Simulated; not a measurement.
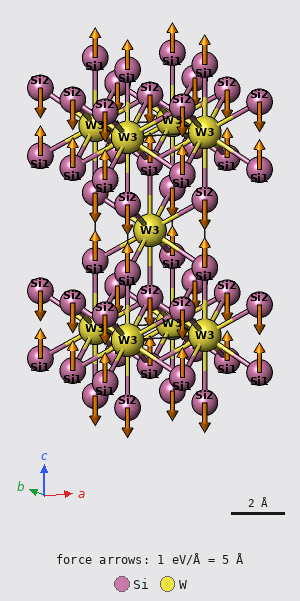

A changed version of crystalline Si2W (set up in I4/mmm), with the computed forces as orange arrows. Besides, all lengths are scaled by −0.7 % (volume −2.0 %). Style: ball-and-stick. Shown: the conventional cell (2 times the calculation's cell), slightly off an axis. Lengths and directions refer to the drawn axes.

These are results of DFT, PBEsol, PAW with the program's default frozen-core files, scalar-relativistic, not measurements. Settings: plane-wave cutoff 420 eV; k-point mesh 18 × 18 × 18; occupations fermi dirac; smearing width 0.03 eV; no spin polarisation.

Describe the distortion and the response.

The atoms keep their fractional coordinates. No relaxation follows. Some distances before and after: Si–W 2.625 → 2.606 Å. The space group stays I4/mmm (No. 139). It lowers the energy by 2.1 meV per atom. Pressure: −3.5 GPa before, 1.1 GPa after. The principal stresses (compression positive) are −0.3 GPa along c and 1.8 GPa across it. The largest forces, 0.24 eV/Å, act on Si1 and Si2; on Si2 it points along −c.

Cost: of two timed runs behind this (inputs of 3 atoms), the shorter needed 23 s of wall time and the longer 75 s, on one thread of Intel Xeon Platinum 8259CL (Skylake/Cascade Lake). The hosts were shared with other jobs. The program was a development build.
